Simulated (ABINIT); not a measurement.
Run report: Si, elastic calculation (part 1 of 2)

The run: elastic calculation of Si (P6/mmm, 1 atom in the cell). Method and program: Kohn-Sham DFT of a periodic cell, LDA, PseudoDojo NC SR LDA v0.4.1 standard, no spin polarisation (ABINIT 10.8.3).

The structure derives from a Materials Project entry.

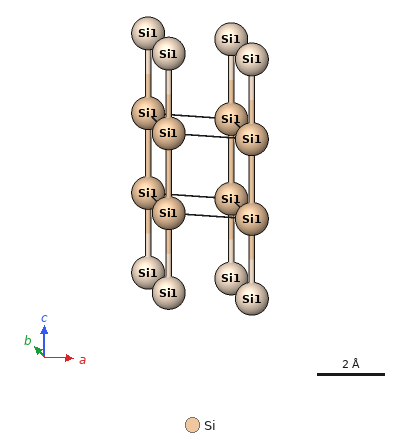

Fig. 1: The input geometry (ball-and-stick view of the cell of the calculation, seen slightly off an axis; neighbours outside the cell are drawn fainter; atoms are numbered from 1 in the order of the input). An atom can appear more than once, as a periodic image.

## Results in brief

| quantity | value |
| --- | --- |
| outcome | converged |
| space group (tolerance 0.01 Å) | P6/mmm (191) |
| electrons treated | 4 |
| free energy | −115.7695 eV |
| Fermi energy | 8.286 eV |
| pressure | 1.03 GPa |
| largest force (length of the vector) | under 0.001 eV/Å |
| hardware | 1 thread of Arm Neoverse V2, 24 GiB of memory available, shared host |
| wall time | 40 s |
| peak memory | 0.09 GiB |

The settings depart from the standard set-up of this series, which can bear on the numbers. Points of doubt noted for this run: cell under stress; k mesh coarse for metal response.

## The input
```
# Datasets
ndtset 2

# Pseudopotentials
pp_dirpath "./"
pseudos "Si.upf"

# Structure
acell 3*1.0 Angstrom
rprim
     2.5998423300     0.0000000000     0.0000000000
    -1.2999211600     2.2515295000     0.0000000000
     0.0000000000     0.0000000000     2.4646616900
ntypat 1
znucl 14
natom 1
typat 1
chkprim 0
chksymtnons 0
tolsym 1.0e-6
xred
            0.0            0.0            0.0

# Plane-wave basis
ecut 16.0
ecutsm 0.5

# k points
ngkpt 10 10 8
nshiftk 1
shiftk 0.0 0.0 0.5

# Exchange and correlation
ixc 7

# Bands and occupations
nband 10
occopt 3
tsmear 0.05 eV

# SCF cycle
nstep 80

# Output
prteig 0
prtebands 0
prtwf 0
prtden 0
prtpot 0

# Dataset 1: ground state
kptopt1 1
tolvrs1 1.0e-15
prtwf1 1
tolwfr1 1.0e-14
nbdbuf1 4
nline1 6

# Dataset 2: response at q = 0 to atomic displacements, strain
rfphon2 1
rfstrs2 3
rfatpol2 1 1
rfdir2 1 1 1
getwfk2 1
kptopt2 2
nqpt2 1
qpt2 0.0 0.0 0.0
tolvrs2 1.0e-8
```

## File mrgddb.in
```
merged_DDB
Si
2
runo_DS1_DDB
runo_DS2_DDB
```

## File anaddb.abi
```
ddb_filepath "merged_DDB"
output_file "anaddb.abo"
outdata_prefix "ana"
asr 1
chneut 0
dipdip 0
dieflag 0
enunit 0
elaflag 3
instrflag 1
eivec 1
nph1l 1
qph1l 0.0 0.0 0.0 1.0
```

Launch command:
```bash
abinit run.abi > log 2>&1
mrgddb < mrgddb.in > mrgddb.log 2>&1
anaddb anaddb.abi > anaddb.log 2>&1
```

## The program's output
```
.Version 10.8.3 of ABINIT
 DATASET    1 : space group P6/m m m (#191); Bravais hP (primitive hexag.)
================================================================================
 Values of the parameters that define the memory need for DATASET  1.
     intxc =       0    ionmov =       0      iscf =       7    lmnmax =       6
     lnmax =       6     mgfft =      18  mpssoang =       3    mqgrid =    3001
     natom =       1  nloc_mem =       1    nspden =       1   nspinor =       1
    nsppol =       1      nsym =      24    n1xccc =    2501    ntypat =       1
    occopt =       3   xclevel =       1
       mpw =         312          nfft =        5832          nkpt =          56
================================================================================
================================================================================

 DATASET    2 : space group P6/m m m (#191); Bravais hP (primitive hexag.)
================================================================================
 Values of the parameters that define the memory need for DATASET  2 (RF).
     intxc =       0      iscf =       7    lmnmax =       6     lnmax =       6
     mgfft =      18  mpssoang =       3    mqgrid =    3001     natom =       1
  nloc_mem =       1    nspden =       1   nspinor =       1    nsppol =       1
      nsym =      24    n1xccc =    2501    ntypat =       1    occopt =       3
   xclevel =       1
      nfft =        5832          nkpt =         400
================================================================================
================================================================================

--------------------------------------------------------------------------------
------------- Echo of variables that govern the present computation ------------
--------------------------------------------------------------------------------
 -outvars: echo values of preprocessed input variables --------
            acell      1.8897261259E+00  1.8897261259E+00  1.8897261259E+00 Bohr
              amu      2.80855000E+01
          chkprim           0
      chksymtnons           0
             ecut      1.60000000E+01 Hartree
           ecutsm      5.00000000E-01 Hartree
           getwfk1          0
           getwfk2          1
              ixc           7
           jdtset        1    2
                       outvar_i_n : Printing only first  50 k-points.
           kptopt1          1
           kptopt2          2
         kptrlatt       10    0    0      0   10    0      0    0    8
          kptrlen      3.72602847E+01
            natom           1
            nband1         10
            nband2         10
           nbdbuf1          4
           nbdbuf2          2
           ndtset           2
            ngfft          18      18      18
             nkpt1         56
             nkpt2        400
            nline1          6
            nline2          4
             nqpt1          0
             nqpt2          1
            nstep          80
             nsym          24
           ntypat           1
                       prtocc : prtvol=0, do not print more k-points.
                       prtocc : prtvol=0, do not print more k-points.
           occopt           3
        optdriver1          0
        optdriver2          1
           prtden           0
        prtebands           0
           prteig           0
            prtwf1          1
            prtwf2          0
           rfphon1          0
           rfphon2          1
           rfstrs1          0
           rfstrs2          3
            rprim      2.5998423300E+00  0.0000000000E+00  0.0000000000E+00
                      -1.2999211600E+00  2.2515295000E+00  0.0000000000E+00
                       0.0000000000E+00  0.0000000000E+00  2.4646616900E+00
           shiftk      0.00000000E+00  0.00000000E+00  5.00000000E-01
          spgroup         191
           tolsym      1.00000000E-06
           tolvrs1     1.00000000E-15
           tolvrs2     1.00000000E-08
           tolwfr1     1.00000000E-14
           tolwfr2     0.00000000E+00
           tsmear      1.83746611E-03 Hartree
            typat      1
                       outvars : Printing only first  50 k-points.
            znucl       14.00000

================================================================================

 chkinp: Checking input parameters for consistency, jdtset=   1.

 chkinp: Checking input parameters for consistency, jdtset=   2.

================================================================================
== DATASET  1 ==================================================================

--- !DatasetInfo
iteration_state: {dtset: 1, }
dimensions: {natom: 1, nkpt: 56, mband: 10, nsppol: 1, nspinor: 1, nspden: 1, mpw: 312, }
cutoff_energies: {ecut:  16.0, pawecutdg:  -1.0, }
electrons: {nelect:   4.00000000E+00, charge:   0.00000000E+00, occopt:   3.00000000E+00, tsmear:   1.83746611E-03, }
meta: {optdriver: 0, ionmov: 0, optcell: 0, iscf: 7, paral_kgb: 0, }
...

 Exchange-correlation functional for the present dataset will be:
  LDA: Perdew-Wang 92 LSD fit to Ceperley-Alder data - ixc=7
  J.P.Perdew and Y.Wang, PRB 45, 13244 (1992)

 Real(R)+Recip(G) space primitive vectors, cartesian coordinates (Bohr,Bohr^-1):
 R(1)=  4.9129900  0.0000000  0.0000000  G(1)=  0.2035420  0.1175151  0.0000000
 R(2)= -2.4564950  4.2547741  0.0000000  G(2)=  0.0000000  0.2350301  0.0000000
 R(3)=  0.0000000  0.0000000  4.6575356  G(3)=  0.0000000  0.0000000  0.2147058
 Unit cell volume ucvol=  9.7359552E+01 bohr^3
 Angles (23,13,12)=  9.00000000E+01  9.00000000E+01  1.20000000E+02 degrees

 getcut: wavevector=  0.0000  0.0000  0.0000  ngfft=  18  18  18
         ecut(hartree)=     16.000   => boxcut(ratio)=   2.03889

--- Pseudopotential description ------------------------------------------------
- pspini: atom type   1  psp file is ./Si.upf
  14.00000   4.00000  180309                  znucl, zion, pspdat
12 -1012 2 -1 1510                            pspcod,pspxc,lmax,lloc,mmax
     nproj     2     2     2

   2.66801583E+01                                ecore*ucvol(ha*bohr**3)
--------------------------------------------------------------------------------

================================================================================

--- !BeginCycle
iteration_state: {dtset: 1, }
solver: {iscf: 7, nstep: 80, nline: 6, wfoptalg: 0, }
tolerances: {tolwfr: 1.00E-14, tolvrs: 1.00E-15, }
...

     iter   Etot(hartree)      deltaE(h)  residm     vres2
 ETOT  1  -4.2526449116548    -4.253E+00 9.157E-03 2.071E-01
 ETOT  2  -4.2544500559009    -1.805E-03 2.074E-08 4.828E-04
 ETOT  3  -4.2544502063126    -1.504E-07 1.665E-08 6.298E-06
 ETOT  4  -4.2544502087521    -2.439E-09 3.858E-10 1.778E-08
 ETOT  5  -4.2544502087585    -6.410E-12 1.426E-12 4.760E-11
 ETOT  6  -4.2544502087585    -3.464E-14 9.847E-15 3.035E-13
 ETOT  7  -4.2544502087585     2.753E-14 9.511E-15 2.739E-15
 ETOT  8  -4.2544502087585    -6.217E-15 9.510E-15 8.540E-18

 At SCF step    8  max residual=  9.51E-15 < tolwfr=  1.00E-14 AND vres2   =  8.54E-18 < tolvrs=  1.00E-15 =>converged.

 Cartesian components of stress tensor (hartree/bohr^3)
  sigma(1 1)= -1.11767106E-04  sigma(3 2)=  0.00000000E+00
  sigma(2 2)= -1.11767097E-04  sigma(3 1)=  0.00000000E+00
  sigma(3 3)=  1.18443926E-04  sigma(2 1)= -6.00242531E-12

--- !ResultsGS
iteration_state: {dtset: 1, }
comment   : Summary of ground state results
lattice_vectors:
- [  4.9129900,   0.0000000,   0.0000000, ]
- [ -2.4564950,   4.2547741,   0.0000000, ]
- [  0.0000000,   0.0000000,   4.6575356, ]
lattice_lengths: [   4.91299,    4.91299,    4.65754, ]
lattice_angles: [ 90.000,  90.000, 120.000, ] # degrees, (23, 13, 12)
lattice_volume:   9.7359552E+01
convergence: {deltae: -6.217E-15, res2:  8.540E-18, residm:  9.510E-15, diffor: null, }
etotal    :  -4.25445021E+00
entropy   :   0.00000000E+00
fermie    :   3.04510430E-01
cartesian_stress_tensor: # hartree/bohr^3
- [ -1.11767106E-04,  -6.00242531E-12,   0.00000000E+00, ]
- [ -6.00242531E-12,  -1.11767097E-04,   0.00000000E+00, ]
- [  0.00000000E+00,   0.00000000E+00,   1.18443926E-04, ]
pressure_GPa:   1.0306E+00
xred      :
- [  0.0000E+00,   0.0000E+00,   0.0000E+00, Si]
cartesian_forces: # hartree/bohr
- [ -0.00000000E+00,  -0.00000000E+00,  -0.00000000E+00, ]
force_length_stats: {min:   0.00000000E+00, max:   0.00000000E+00, mean:   0.00000000E+00, }
...

 Integrated electronic density in atomic spheres:
 ------------------------------------------------
 Atom  Sphere_radius  Integrated_density
    1        2.00000          1.82391886
================================================================================

 ----iterations are completed or convergence reached----

 Mean square residual over all n,k,spin=   55.453E-16; max=  95.095E-16
 reduced coordinates (array xred) for    1 atoms
       0.000000000000      0.000000000000      0.000000000000
 rms dE/dt=  0.0000E+00; max dE/dt=  0.0000E+00; dE/dt below (all hartree)
    1       0.000000000000      0.000000000000      0.000000000000

 cartesian coordinates (angstrom) at end:
    1      0.00000000000000     0.00000000000000     0.00000000000000

 cartesian forces (hartree/bohr) at end:
    1     -0.00000000000000    -0.00000000000000    -0.00000000000000
 frms,max,avg= 0.0000000E+00 0.0000000E+00   0.000E+00  0.000E+00  0.000E+00 h/b

 cartesian forces (eV/Angstrom) at end:
    1     -0.00000000000000    -0.00000000000000    -0.00000000000000
 frms,max,avg= 0.0000000E+00 0.0000000E+00   0.000E+00  0.000E+00  0.000E+00 e/A
 length scales=  1.889726125908  1.889726125908  1.889726125908 bohr
              =  1.000000000000  1.000000000000  1.000000000000 angstroms
 Fermi (or HOMO) energy (hartree) =   0.30451   Average Vxc (hartree)=  -0.40430
 Eigenvalues (hartree) for nkpt=  56  k points:
 kpt#   1, nband= 10, wtk=  0.00250, kpt=  0.0000  0.0000  0.0625 (reduced coord)
  -0.21176    0.50380    0.67483    0.69793    0.69793    0.76661    0.76661    0.97394
   1.03506    1.25218
      occupation numbers for kpt#   1
   2.00000    0.00000    0.00000    0.00000    0.00000    0.00000    0.00000    0.00000
   0.00000    0.00000
 prteigrs : prtvol=0 or 1, do not print more k-points.

--- !EnergyTerms
iteration_state     : {dtset: 1, }
comment             : Components of total free energy in Hartree
kinetic             :  1.60111999299301E+00
hartree             :  3.87609435178297E-02
xc                  : -1.58557826203088E+00
Ewald energy        : -4.97402623649266E+00
psp_core            :  2.74037396991463E-01
local_psp           : -2.53995386158854E-01
non_local_psp       :  6.45371637688381E-01
internal            : -4.25430991349170E+00
'-kT*entropy'       : -1.40295266810587E-04
total_energy        : -4.25445020875851E+00
total_energy_eV     : -1.15769487894822E+02
band_energy         :  4.04074418872460E-01
...

 Cartesian components of stress tensor (hartree/bohr^3)
  sigma(1 1)= -1.11767106E-04  sigma(3 2)=  0.00000000E+00
  sigma(2 2)= -1.11767097E-04  sigma(3 1)=  0.00000000E+00
  sigma(3 3)=  1.18443926E-04  sigma(2 1)= -6.00242531E-12

-Cartesian components of stress tensor (GPa)         [Pressure=  1.0306E+00 GPa]
- sigma(1 1)= -3.28830177E+00  sigma(3 2)=  0.00000000E+00
- sigma(2 2)= -3.28830152E+00  sigma(3 1)=  0.00000000E+00
- sigma(3 3)=  3.48474061E+00  sigma(2 1)= -1.76597450E-07

================================================================================
== DATASET  2 ==================================================================

--- !DatasetInfo
iteration_state: {dtset: 2, }
dimensions: {natom: 1, nkpt: 400, mband: 10, nsppol: 1, nspinor: 1, nspden: 1, mpw: 312, }
cutoff_energies: {ecut:  16.0, pawecutdg:  -1.0, }
electrons: {nelect:   4.00000000E+00, charge:   0.00000000E+00, occopt:   3.00000000E+00, tsmear:   1.83746611E-03, }
meta: {optdriver: 1, rfphon: 1, rfstrs: 3, }
...

 mkfilename : getwfk/=0, take file _WFK from output of DATASET   1.

 Exchange-correlation functional for the present dataset will be:
  LDA: Perdew-Wang 92 LSD fit to Ceperley-Alder data - ixc=7
  J.P.Perdew and Y.Wang, PRB 45, 13244 (1992)

 Real(R)+Recip(G) space primitive vectors, cartesian coordinates (Bohr,Bohr^-1):
 R(1)=  4.9129900  0.0000000  0.0000000  G(1)=  0.2035420  0.1175151  0.0000000
 R(2)= -2.4564950  4.2547741  0.0000000  G(2)=  0.0000000  0.2350301  0.0000000
 R(3)=  0.0000000  0.0000000  4.6575356  G(3)=  0.0000000  0.0000000  0.2147058
 Unit cell volume ucvol=  9.7359552E+01 bohr^3
 Angles (23,13,12)=  9.00000000E+01  9.00000000E+01  1.20000000E+02 degrees
 setup1 : take into account q-point for computing boxcut.

 getcut: wavevector=  0.0000  0.0000  0.0000  ngfft=  18  18  18
         ecut(hartree)=     16.000   => boxcut(ratio)=   2.03889
--------------------------------------------------------------------------------
```
